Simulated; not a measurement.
Input of the run:

```
crystal:
  lattice:
    - [3.1898227527, -3.2479977863, 0.0]
    - [3.1898227527, 3.2479977863, 0.0]
    - [0.0, 0.0, 2.9871339744]
  atoms:
    - { symbol: Ta, position: [0.0, 0.0, 0.0] }
    - { symbol: Al, position: [0.5, 0.5, 0.5] }
    - { symbol: O, position: [0.6917307821, 0.6917307821, 0.0] }
    - { symbol: O, position: [0.7986433614, 0.2013566386, 0.5] }
    - { symbol: O, position: [0.2013566386, 0.7986433614, 0.5] }
    - { symbol: O, position: [0.3082692179, 0.3082692179, 0.0] }
kpoints:
  mp_grid: { grid: [6, 6, 8] }
  band_path:
    path:
      - [[0.0, 0.0, 0.0], [-0.5, 0.5, 0.0], [-0.4911246790177, 0.5088753209823, 0.0]]
      - [[0.4911246790177, 0.4911246790177, 0.0], [0.0, 0.0, 0.0], [0.0, 0.0, 0.5], [0.4911246790177, 0.4911246790177, 0.5]]
      - [[-0.4911246790177, 0.5088753209823, 0.5], [-0.5, 0.5, 0.5], [-0.5, 0.5, 0.0]]
      - [[0.0, 0.0, 0.0], [1.449814746247e-17, 0.5, 0.0], [1.449814746247e-17, 0.5, 0.5], [0.0, 0.0, 0.5], [-0.5, 0.5, 0.5]]
    npoints: 10
hamiltonian:
  xc: pbe
scf:
  occupations: { method: fermi_dirac, width: 0.02 }
  n_extra_bands: 5
output:
  forces: true
  stress: true
  eigenvalues: true
  write_density: true
  write_potential: true
  elf: true
  volumetric_format: npy
```

System: TaAlO₄, space group Cmmm, 6 atoms in the primitive cell, relaxed with r2SCAN.

Computed with an electronic-structure code: PBE, built-in PAW set, no spin polarisation, no spin-orbit coupling, 6×6×8 k mesh, 420 eV cutoff.

Predict the main features of the band structure. The path is Γ–Y–C0|Σ0–Γ–Z–A0|E0–T–Y|Γ–S–R–Z–T.

A semiconductor. The gap along this path is 1.97 eV and direct: both edges lie at Γ. The top valence level at Γ is a single band, not degenerate (spin aside). The direct gaps are 4.43 eV at R, 1.97 eV at Γ and 3.28 eV at Y.

Spin-orbit coupling is left out, which matters for Ta. LDA, GGA and most meta-GGA functionals understate gaps. The cell is at 7 GPa in this functional. The cell comes from a database of computed structures, and whether it is the stable form of this composition wasn't checked. In reduced coordinates of the cell that was run, Y is (−0.5, 0.5, 0), Z is (0, 0, 0.5), T is (−0.5, 0.5, 0.5), S is (0, 0.5, 0) and R is (0, 0.5, 0.5).

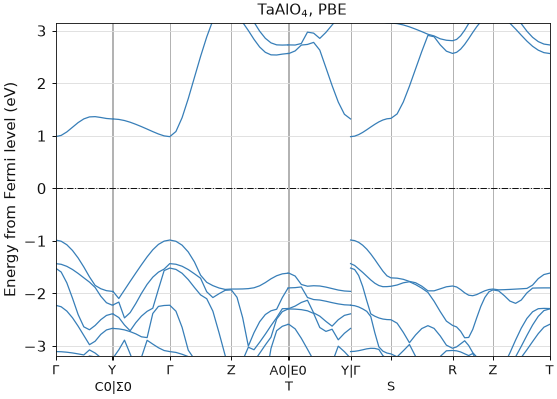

Band structure. Energies are counted from the Fermi level.

Time and hardware: the PBE band structure behind this (6 atoms in its input) took 4.1 s on 4 threads of AMD EPYC (Zen 3), with a peak memory of 0.44 GiB. Command: `dft run input.yaml --threads 4 --pin off --max-ram 6451MiB --backend cpu --events-out ev --progress --plain --runs-dir out`. The host was shared, and the program was a development build.
